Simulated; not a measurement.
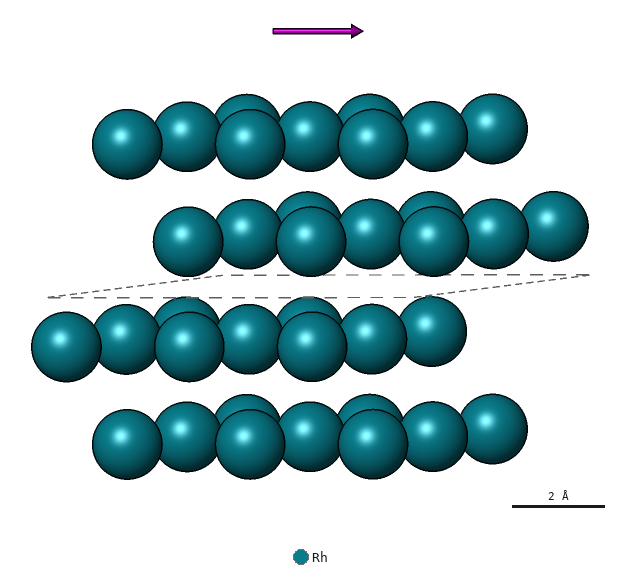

Energy scan for solid Rh (Fm-3m), in which the crystal above a cut along the (1 1 1) plane of the conventional cell (between a plane of Rh below and one of Rh above, 2.20 Å apart) is slid rigidly by fractions of an in-plane lattice vector 2.69 Å long (a generalised stacking fault). One cut stands in each cell, which starts 13.2 Å high; nothing is relaxed, and the dashed outline marks the cut, the arrow on top the direction of slip. The picture shows the perfect crystal around the cut (dashed). The picture is a spheres-only view of the layers on both sides of the cut, seen from the side, nearly along the cut plane.

Method: DFT PBE, scalar-relativistic, plane waves, PAW. Settings: plane-wave cutoff 420 eV; k-point mesh 20 × 20 × 4; occupations gaussian; smearing width 0.15 eV; no spin polarisation. Energies (free energies at the smearing named) are counted from the cell as listed in its source, which wasn't relaxed.

Input file:
```yaml
crystal:
  lattice:
    - [1.90155, -1.90155, 0.0]
    - [1.90155, 0.0, -1.90155]
    - [7.6062, 7.6062, 7.6062]
  atoms:
    - { symbol: Rh, position: [0.6666666667, 0.6666666667, 0.1666666667] }
    - { symbol: Rh, position: [0.0, 0.0, 0.0] }
    - { symbol: Rh, position: [0.3333333333, 0.3333333333, 0.3333333333] }
    - { symbol: Rh, position: [0.6666666667, 0.6666666667, 0.6666666667] }
    - { symbol: Rh, position: [0.0, 0.0, 0.5] }
    - { symbol: Rh, position: [0.3333333333, 0.3333333333, 0.8333333333] }
basis:
  ecutwfc: 420
kpoints:
  mp_grid: { grid: [20, 20, 4] }
hamiltonian:
  xc: pbe
scf:
  occupations: { method: gaussian, width: 0.15 }
output:
  forces: true
  stress: true
  eigenvalues: true
  write_density: true
  write_potential: true
  elf: true
  volumetric_format: npy
```

Launched with:
```bash
dft run input.yaml --threads 2 --pin off --max-ram 5120MiB --backend cpu --events-out ev --progress --plain --runs-dir out
```

> Predict the energy profile (the slip: 0.00, 0.10, 0.20, 0.30, 0.40, 0.50, 0.60, 0.70, 0.80, 0.90, 1.00).

| slip (fraction of the lattice vector) | γ (mJ/m²) |
| --- | --- |
| 0.00 | 0 |
| 0.10 | 184 |
| 0.20 | 629 |
| 0.30 | 1101 |
| 0.40 | 1409 |
| 0.50 | 1508 |
| 0.60 | 1409 |
| 0.70 | 1101 |
| 0.80 | 629 |
| 0.90 | 184 |
| 1.00 | 0 |

Points that are alike by symmetry were computed once.

The curve starts and ends at zero, since a full lattice vector restores the crystal. Its highest computed point is 1508 mJ/m² at slip 0.50, which the unstable stacking-fault energy of this rigid path equals or slightly exceeds. No local minimum shows among the points, so there is no metastable fault on this line. The path is symmetric about half-way. Relaxation across the fault would lower the values.

The computed profile (hollow markers are points alike by symmetry):

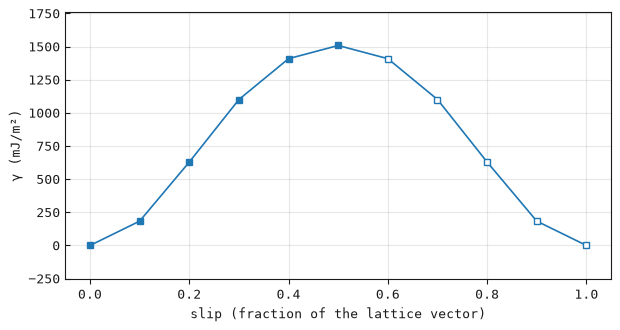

Run times: 6 of the runs behind this (PBE single point; inputs of 6 atoms) needed 25 to 93 s of wall time each (median 87 s), on 2 threads of Arm Neoverse V2. The hosts were shared, and the program was a development build.
